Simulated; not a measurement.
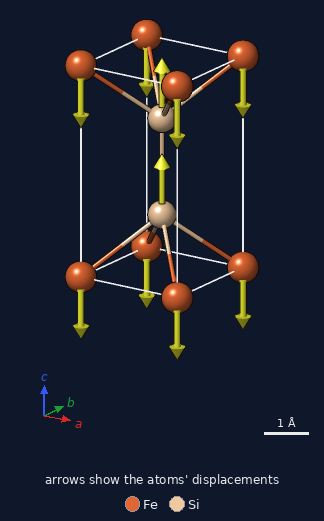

Normal modes of solid FeSi$_{2}$ at 0.98 times its rest volume, space group P4/mmm (No. 123), at the zone centre. The optical levels lie at 234 (×2), 303 (×2), 374, 570 cm⁻¹. One mode is drawn. The yellow arrows give the relative displacements of the atoms. A ball-and-stick model of the cell of the calculation, seen from a free direction.

All numbers below come from DFT PBEsol, scalar-relativistic, plane waves, PAW. Set-up: plane-wave cutoff 420 eV; k-point mesh 16 × 16 × 8; occupations fermi dirac; smearing width 0.15 eV; no spin polarisation.

The frequencies depend somewhat on the k-mesh and the smearing.

Q: To which level does it belong?

A: The level at 374 cm⁻¹. This is the A₂u mode, optical level 3 of 4, counted from below, infrared-active by symmetry. The Fe sublattice moves against the Si sublattice, along c; the kinetic energy is shared as Fe 50 %, Si 50 %. In this calculation the crystal has no gap, so free carriers would screen its infrared response.

Limits of the set-up: an element that often carries a moment was run without spin polarisation.

The PBEsol phonon run behind this took 3.1 min (wall time) on one thread of Arm Neoverse N1, with a peak memory of 1 GiB. Command: `dft run input.yaml --threads 1 --pin off --max-ram 3072MiB --backend cpu --events-out ev --progress --plain --runs-dir out`. The host was shared, so the time is rough. The program was a development build.
